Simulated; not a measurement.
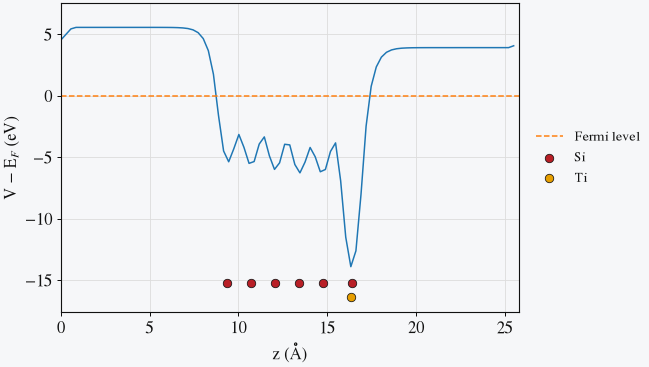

What does the plot show?

Plane-averaged electrostatic potential energy of an electron across the slab; circles at the bottom mark the heights of the atoms (positions after relaxation). System: a (100) slab cut from Si (Fd-3m), of composition TiSi$_{6}$ (not the bulk's), ended by Si planes, 7 atoms in the cell. Method: DFT PBEsol, scalar-relativistic, plane waves, PAW, spin-polarised, 8×8×1 k mesh.

The work function is 3.92 eV at the right face and 5.57 eV at the left. The vacuum level is 1.65 eV higher at the left than at the right, so the slab carries a dipole along its normal; the ramp in the vacuum, at or near the edge of the plot, is the dipole correction that keeps each side flat. The outermost atoms are 7.1 Å apart, which leaves 18.7 Å of vacuum in a cell 25.8 Å high.

Some starting moments didn't survive the run.

The PBEsol relaxation behind this (7 atoms in its input) took 2.4 min (wall time) on 2 threads of Intel Xeon 6975P-C (Granite Rapids), with a peak memory of 0.88 GiB. The host was shared with other jobs. The program was a development build.
